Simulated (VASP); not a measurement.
Consider I.

```yaml
crystal:
  lattice:
    - [5.07669, 0.00000, 0.00000]
    - [0.00000, 7.41325, 0.00000]
    - [-1.62087, 0.00000, 2.38110]
  atoms:
    - { symbol: I, position: [0.00000, 0.50000, 0.50000] }
    - { symbol: I, position: [0.50000, 0.00000, 0.50000] }
```

Space group C2/m; a cell that goes back to a database of computed crystals (as listed there, or changed since), not necessarily the ambient phase; computed pressure about 2 GPa in this cell.

All numbers below come from Kohn-Sham DFT of a periodic cell, RPBE, VASP PAW PBE potentials, recommended in VASP 6.6.1.

Predict the valence pseudo-density and electron localisation function between the atoms.

Answer. I–I (2.88 Å): ρ is about 0.34 e/Å³ halfway; the ELF is about 0.50 at the midpoint.

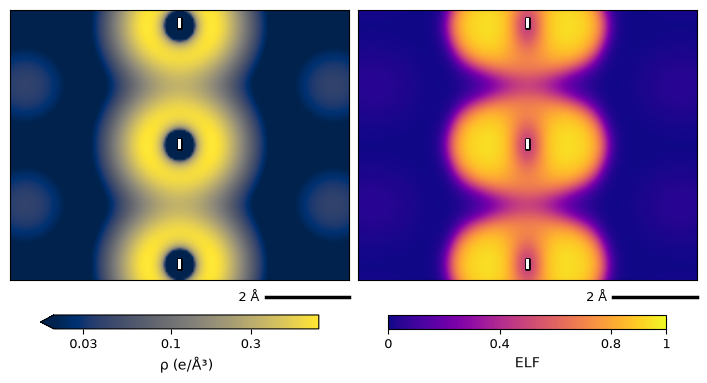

Computed valence pseudo-density and electron localisation function on the (100) plane of the conventional cell, in this order. 

The density is the valence pseudo-density of a PAW calculation; it isn't the true density close to the nuclei.

The RPBE single point behind this needed 36 s of wall time on one MPI rank of AMD EPYC 9R45 (Zen 5). The command was `mpirun -np 1 vasp_std > vasp.out`. The host was shared with other jobs, which can slow a run.
